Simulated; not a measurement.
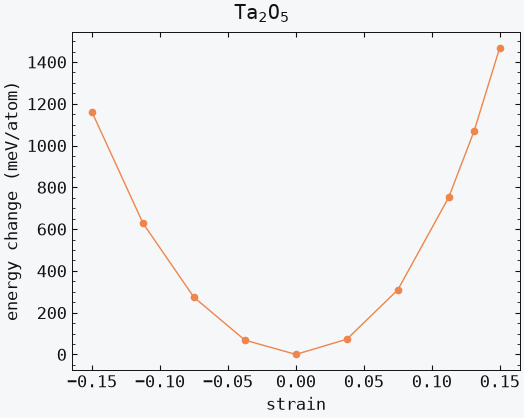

The picture above shows the energy change against strain for Ta₂O₅, space group Cmmm (No. 65).

The given structure:
```
CELL_PARAMETERS angstrom
3.83777 0.00000 -0.03034
0.00000 3.85791 0.00000
-1.86878 0.00000 6.53215
ATOMIC_POSITIONS crystal
Ta 0.64567 0.00000 0.79142
Ta 0.35433 0.00000 0.20858
O 0.64929 0.50000 0.79890
O 0.35071 0.50000 0.20110
O 0.18506 0.00000 0.87023
O 0.81494 0.00000 0.12977
O 0.50000 0.00000 0.50000
```

Method: homogeneous strain of a crystal along one Voigt pattern with engineering shear, fractional coordinates fixed, by plane-wave density functional theory with PAW datasets, free energies less that of the undisturbed cell, pressure positive in compression; scalar-relativistic. Level: r2SCAN, no spin polarisation.

```tsv
setting	value
wave cutoff	500 eV
k mesh	6×6×4
occupations	Gaussian
smearing width	0.05 eV
k shift	(0, 0, 0) (mesh steps)
start	relaxed
strain pattern	(1, -1, 0, 0, 0, 0) (xx yy zz yz xz xy with engineering shear)
```

From this curve and the settings, what does the calculation give for the tensile stress summed over the strain pattern, pressure and gap on the k mesh at the same points?

The tensile stress summed over the strain pattern rises from −188 GPa at strain −0.1500 to 247 GPa at 0.1500, and changes sign near 0.000. The pressure goes from 27.3 GPa at strain −0.1500 to 56.0 GPa at 0.1500, not monotonically, with a low of −0.5 GPa at −0.0375, and changes sign near −0.042 and 0.000. The gap on the k mesh stays open and runs from 0.965 eV at strain −0.1500 to 2.207 eV at 0.1500, with its largest value, 2.854 eV, at 0.0750.

```tsv
strain	tensile stress summed over the strain pattern (GPa)	pressure (GPa)	gap on the k mesh (eV)
-0.1500	-188	27.3	0.965
-0.1125	-133	12.7	1.636
-0.0750	-85	3.7	2.275
-0.0375	-42	-0.5	2.595
0.0000	0	0.0	2.685
0.0375	46	5.2	2.768
0.0750	99	15.8	2.854
0.1125	164	32.3	2.790
0.1312	203	43.2	2.543
0.1500	247	56.0	2.207
```

Keep in mind: atoms far too close at some points of the scan.

Cost: 10 of the runs behind this (r2SCAN single point; inputs of 7 atoms) took 9.2 to 17 s of wall time each (median 13 s), on 2 threads of Intel Xeon 6975P-C (Granite Rapids) or Intel Xeon Platinum 8259CL (Skylake/Cascade Lake). Launch command: `dft run input.yaml --threads 2 --pin off --max-ram 5120MiB --backend cpu --events-out ev --progress --plain --runs-dir out`. The hosts were shared, and the program was a development build.
